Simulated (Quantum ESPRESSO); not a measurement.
## A series of single points on AlCu

System: AlCu (2 atoms in the cell).
Method: Kohn-Sham DFT of a periodic cell, r2SCAN, SG15 PBE 1.2, no spin polarisation (Quantum ESPRESSO 7.5).

The 7 runs differ only in the geometry, by an even scaling of the cell at fixed fractional positions. The structure derives from a Materials Project entry.

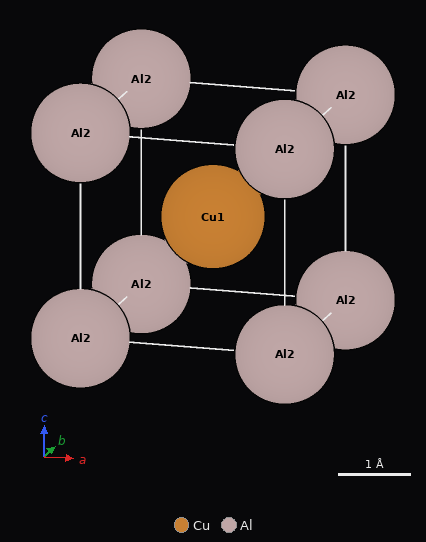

Figure 1. The structure of run 4 (spheres-only view of the cell of the calculation, seen slightly off an axis; atoms are numbered from 1 in the order of the input). An atom can appear more than once, as a periodic image.

### Input of run 4
```
&CONTROL
  calculation = 'scf'
  prefix = 'pwscf'
  outdir = './tmp'
  pseudo_dir = './pseudo'
  tstress = .true.
  disk_io = 'nowf'
/
&SYSTEM
  ibrav = 0
  nat = 2
  ntyp = 2
  ecutwfc = 88
  nbnd = 22
  input_dft = 'r2scan'
  occupations = 'smearing'
  smearing = 'fd'
  degauss = 0.00367493
  nosym = .true.
  nr1 = 36
  nr2 = 36
  nr3 = 36
/
&ELECTRONS
  conv_thr = 1d-08
  electron_maxstep = 120
  mixing_beta = 0.5
/
ATOMIC_SPECIES
Cu    63.5460 Cu_ONCV_PBE-1.2.upf
Al    26.9815 Al_ONCV_PBE-1.2.upf
CELL_PARAMETERS angstrom
   2.9975090000    0.0000000000    0.0000000000
   0.0000000000    2.9975090000    0.0000000000
   0.0000000000    0.0000000000    2.9975090000
ATOMIC_POSITIONS crystal
Cu     0.5000000000    0.5000000000    0.5000000000
Al     0.0000000000    0.0000000000    0.0000000000
K_POINTS automatic
7 7 7 0 0 0
```

Command:
```bash
OMP_NUM_THREADS=1 mpirun -n 2 pw.x -nk 2 -in pw.in > pw.out
```

Lattice vectors (Å) and fractional positions of run 4:
```
   2.997509    0.000000    0.000000
   0.000000    2.997509    0.000000
   0.000000    0.000000    2.997509
Cu  0.500000  0.500000  0.500000
Al  0.000000  0.000000  0.000000
```

Run 5 differs from it as follows:
```diff
-   2.9975090000    0.0000000000    0.0000000000
-   0.0000000000    2.9975090000    0.0000000000
-   0.0000000000    0.0000000000    2.9975090000
+   3.0173606315    0.0000000000    0.0000000000
+   0.0000000000    3.0173606315    0.0000000000
+   0.0000000000    0.0000000000    3.0173606315
```

### Results, with one run withheld

```tsv
run	volume per atom (Å³)	free energy per atom, from the lowest run given (meV)	pressure (GPa)
1	12.658	7.18	4.96
2	12.928	1.22	1.99
3	13.197	0.00	−0.66
4	13.466	2.98	−3.02
5	13.736	?	?
6	14.005	19.75	−6.98
7	14.274	32.75	−8.64
```

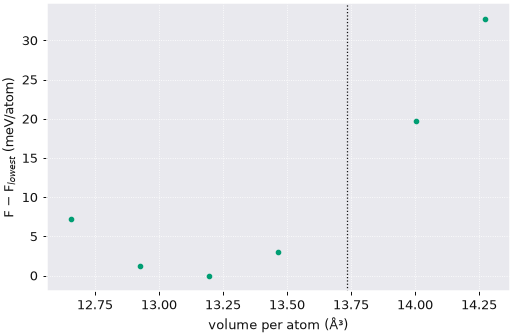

Figure 2. Free energy per atom of the runs given; the dotted line marks run 5.

What should run 5 give?

A cubic polynomial in V^(−2/3) (the Birch–Murnaghan form), fitted to the 6 runs given, misses them by under 0.01 meV per atom. With x = V^(−2/3) − 0.17724 Å⁻², it reads F = 1.9084 − 1689.6 x + 3.5259e+05 x² + 6.7895e+05 x³ (meV per atom). At run 5 it gives 9.71 meV per atom, and the run itself gives 9.70. The slope of the fit gives a pressure −dF/dV of −5.03 GPa there, and the run prints −5.13 GPa. The two needn't agree exactly: the fit is approximate, and the printed stress is taken on a finite basis. The fit has its minimum at 13.136 Å³ per atom, where V d²F/dV² gives 125 GPa: the bulk modulus at this level, since symmetry fixes the shape and the positions.

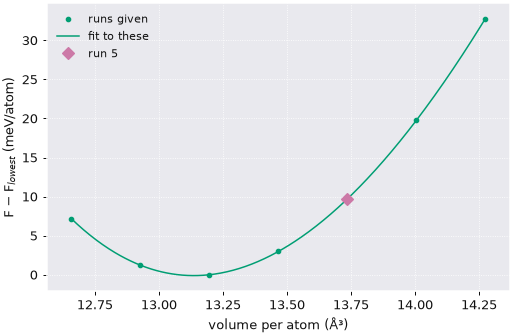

Figure 3. The fit and the withheld run.

### Some lines of the output (run 5)
```
[...]
     total energy              =    -503.75026152 Ry
     total energy              =    -503.75755196 Ry
     total energy              =    -503.76296526 Ry
     total energy              =    -503.76486580 Ry
     total energy              =    -503.76492037 Ry
     total energy              =    -503.76492139 Ry
     total energy              =    -503.76492440 Ry
     total energy              =    -503.76492459 Ry
     total energy              =    -503.76492465 Ry
     the Fermi energy is    15.0075 ev
!    total energy              =    -503.76492465 Ry
     The total energy is F=E-TS. E is the sum of the following terms:
     Computing stress (Cartesian axis) and pressure
          total   stress  (Ry/bohr**3)                   (kbar)     P=      -51.25
```

Notes: Further notes kept with the run: potentials made for another functional. Points of doubt noted for this run: coarse mesh; potentials made for another functional.

Timing: 7 timed runs behind this (r2SCAN single point; inputs of 2 atoms) took 3.4 to 4.8 min of wall time each (median 4.3 min), on 2 MPI ranks of Intel Xeon Platinum 8259CL (Skylake/Cascade Lake). The hosts were shared with other jobs.
